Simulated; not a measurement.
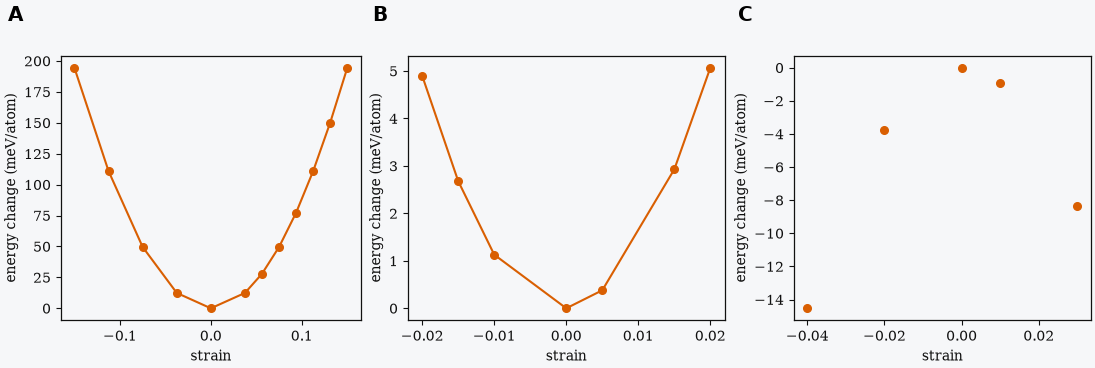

Each panel shows the energy change against strain for one of these solids: Ir, P6_3/mmc (No. 194), 14.6 Å³/atom, strain pattern [0, 0, 0, 0, 0, 1]; Pt, Im-3m (No. 229), 15.9 Å³/atom, strain pattern [1, -1, 0, 0, 0, 0]; TiAl, P-6m2 (No. 187), 16.5 Å³/atom, strain pattern [0, 0, 1, 0, 0, 0].

Method: homogeneous strain of a crystal along one Voigt pattern with engineering shear, fractional coordinates fixed, by plane-wave density functional theory with PAW datasets, free energies less that of the undisturbed cell, pressure positive in compression; scalar-relativistic. Level: r2SCAN, no spin polarisation.

Question: Match the panels to the solids.

Answer: A is Ir (energy change from 0 meV/atom to 194 meV/atom); B is TiAl (energy change from 0.00 meV/atom to 5.07 meV/atom); C is Pt (energy change from −14.53 meV/atom to 0.00 meV/atom).

For Ir, limits of the calculation: reference crystal is not relaxed.

For Pt, limits of the calculation: reference crystal is not relaxed.

Cost: 20 of the runs behind this (r2SCAN single point) took 13 s to 2.3 min of wall time each (median 74 s), on one thread of AMD EPYC 7R43 (Zen 3) or Intel Xeon at 2.5 GHz (Skylake/Cascade Lake). The hosts were shared, so the times are rough. The program was a development build.
